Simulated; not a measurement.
Al (slab)

```xyz
16
Lattice="5.6789 0.0000 0.0000 -2.8394 4.9180 0.0000 0.0000 0.0000 21.9551" Properties=species:S:1:pos:R:3 pbc="T T T"
Al    1.4197    0.8197    7.5001
Al    0.0000    3.2787    7.5001
Al    4.2591    0.8197    7.5001
Al    2.8394    3.2787    7.5001
Al    2.8395    1.6393    9.8183
Al    1.4197    4.0983    9.8183
Al    0.0000    1.6393    9.8183
Al   -1.4197    4.0983    9.8183
Al   -1.4192    2.4582   12.1098
Al   -2.8382    4.9178   12.1096
Al    1.4207    2.4589   12.1098
Al    0.0010    4.9175   12.1096
Al    0.0003    3.2775   14.4351
Al    1.4208    0.8193   14.4346
Al    2.8401    3.2784   14.4349
Al    4.2600    0.8189   14.4344
```

Changed on purpose from its base cell (upper atoms moved at random (sigma 0.25 Å), then relaxed).

All numbers below come from an electronic-structure code, DFT PBEsol, scalar-relativistic, plane waves, PAW.

Question: What will maps of the valence pseudo-density and electron localisation function show?

Answer: Al–Al (2.84 Å): the density is about 0.21 e/Å³ at the midpoint; the ELF peaks at about 0.70 between the atoms.

Question: Does the calculation give a band gap?

Answer: It has no gap at the Fermi level in this calculation.

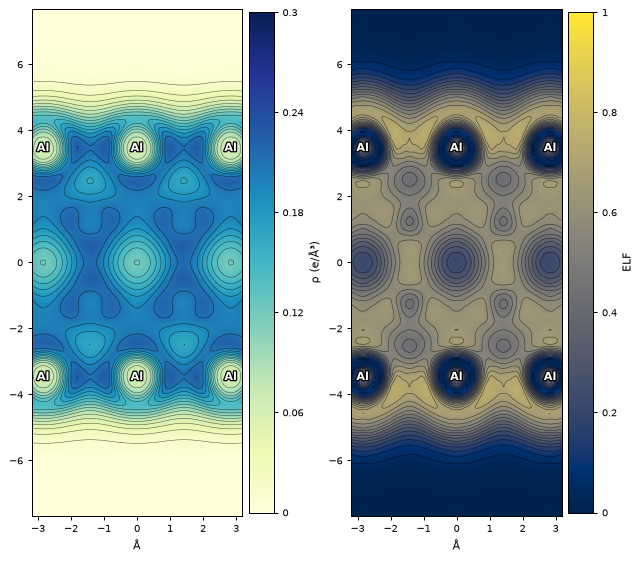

Computed valence pseudo-density and electron localisation function on the (100) plane of the calculation cell, a cut from vacuum to vacuum, in this order. Atoms just off the plane (Al, 0.8 Å away) can leave unmarked features too.

In a PAW calculation such maps are meaningful between the atoms, not at the nuclei.

The PBEsol relaxation behind this (16 atoms in its input) took 73 s of wall time on 2 threads of Intel Xeon 6975P-C (Granite Rapids), with a peak memory of 1 GiB. Command: `dft run input.yaml --threads 2 --pin off --max-ram 5120MiB --backend cpu --events-out ev --progress --plain --runs-dir out`. The host was shared, so the time is rough. The program was a development build.
